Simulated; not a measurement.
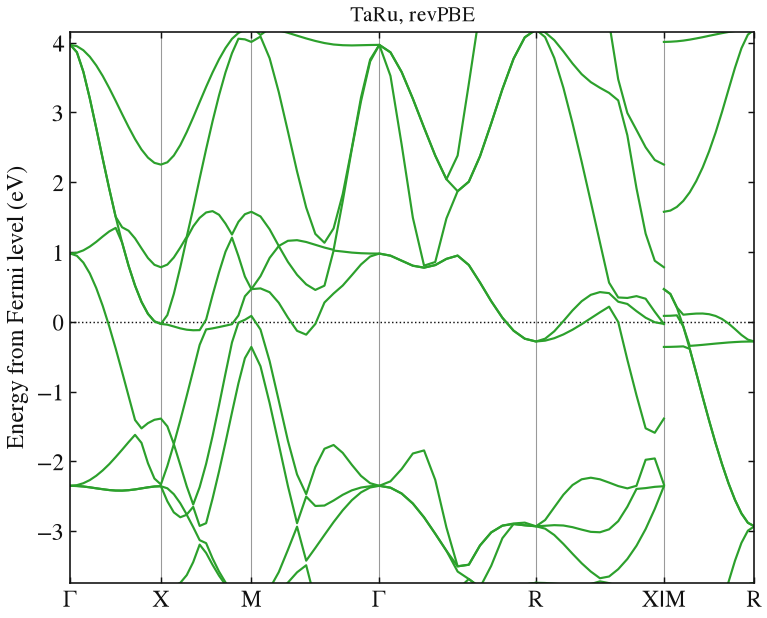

Band structure. Energies are counted from the Fermi level.

Q: Which Bravais lattice do the labels of the path belong to?

A: A simple cubic lattice: the path Γ–X–M–Γ–R–X|M–R runs through the special points of its Brillouin zone.

System: CsCl-type TaRu, space group Pm-3m, 2 atoms in the cell; cubic a = 3.187 Å.

Level of theory: revPBE, built-in PAW, no spin polarisation, no spin-orbit coupling, 8×8×8 k mesh, 420 eV cutoff, Fermi-Dirac smearing of 0.05 eV.

Q: Is there a gap at the Fermi level?

A: A metal: bands cross the Fermi level along this path.

Spin-orbit coupling is left out, which matters for Ta. The PAW data sets were made with another functional. The k mesh is thin for a metal, so its Fermi level is uncertain. Bands are joined in order of energy, so crossings between the computed points show as kinks or gaps.

The revPBE band structure behind this (2 atoms in its input) needed 1.6 s (wall time) on 2 threads of Arm Neoverse V1, with a peak memory of 0.3 GiB. The host was shared with other jobs. The program was a development build.
